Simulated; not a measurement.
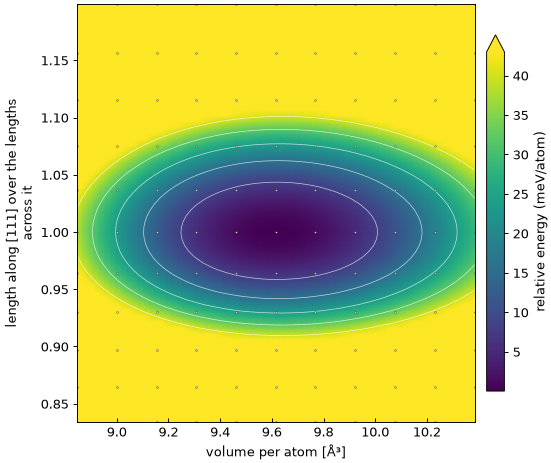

ZnO2 (Pa-3, No. 205; 12 atoms in the cell). The energy is mapped over volume and the cell's shape. First axis: volume per atom. Second axis: length along [111] over the lengths across it, relative to the cubic cell. Nothing is relaxed (fractional coordinates fixed). The grid has 11 × 11 points. Points are written as (first, second). Energies: meV/atom, counted from the lowest grid point. The band gap closes in part of the range. Computed with DFT PBEsol, scalar-relativistic, plane waves, PAW. Settings: cutoff 520 eV, k-mesh 6×6×6, gaussian smearing 0.05 eV, no spin polarisation.

Drawn: a smooth colour map with a few white contour lines, dots at the grid points, one colour for all values above the top of the scale. Between grid points the surface is interpolated.

Question: Estimate the position of the minimum and the force constants in these coordinates.

Answer: The interpolated minimum is at volume per atom ≈ 9.616 Å³, the second coordinate ≈ 1.000. The curvatures there are about 1.3 eV/(Å³)² and 106 eV, with a cross term of about 0 eV/Å³ (per cell of 12 atoms). Round the minimum the two coordinates are nearly uncoupled.

PAW datasets: the set soft_1.

Cost: a run of the calculation behind this (12 atoms in its input) needed 13 min on 4 threads of Arm Neoverse N1. Launch command: `dft run input.yaml --threads 4 --pin off --max-ram 8192MiB --backend cpu --events-out ev --progress --plain --runs-dir out`. The host was shared with other jobs. The program was a development build.
